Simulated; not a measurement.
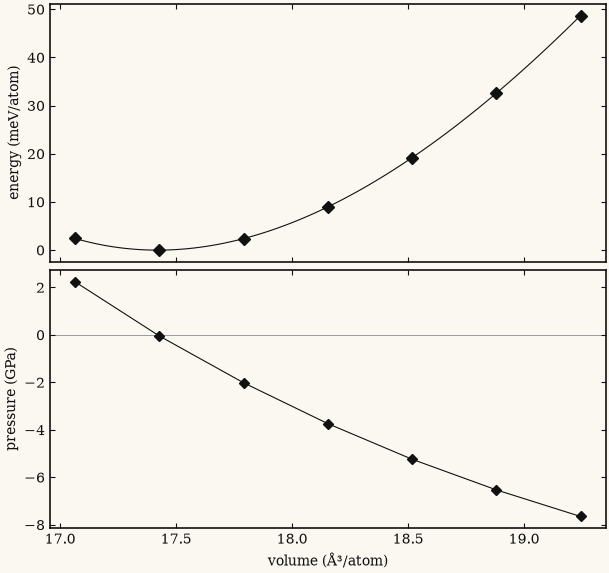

The plot gives the computed energy and pressure against volume for Ag, space group Im-3m (No. 229).

The given structure:
```cif
data_structure
_symmetry_space_group_name_H-M 'P 1'
_symmetry_Int_Tables_number 1
_cell_length_a 2.8677
_cell_length_b 2.8677
_cell_length_c 2.8677
_cell_angle_alpha 109.471
_cell_angle_beta 109.471
_cell_angle_gamma 109.471
_cell_volume 18.15
loop_
_atom_site_label
_atom_site_type_symbol
_atom_site_fract_x
_atom_site_fract_y
_atom_site_fract_z
_atom_site_occupancy
Ag1 Ag 0.00000 0.00000 0.00000 1
```

Computed with an electronic-structure code: plane-wave DFT, no spin polarisation; energies at scaled volumes of the given cell, shape and fractions fixed, counted from the fit's minimum, third-order Birch-Murnaghan fit. Level: r2SCAN.

- k mesh: 11×11×11
- occupations: Fermi–Dirac
- smearing width: 0.05 eV
- potentials: built-in PAW
- wave cutoff: 500 eV
- density cutoff: 2000 eV

**How stiff is the solid, and where is its volume at rest?**

A third-order Birch–Murnaghan fit gives V0 = 17.42 Å³/atom, B0 = 102 GPa and B′ = 5.7.

**How does the pressure vary with volume?**

It falls from 2.23 GPa at volume 17.06 Å³/atom to −7.65 GPa at 19.24 Å³/atom, and changes sign near 17.42 Å³/atom.

Run time: a run of the r2SCAN equation of state behind this took 22 s (wall time) on 2 threads of Intel Xeon at 2.5 GHz (Skylake/Cascade Lake). The host was shared, and the program was a development build.
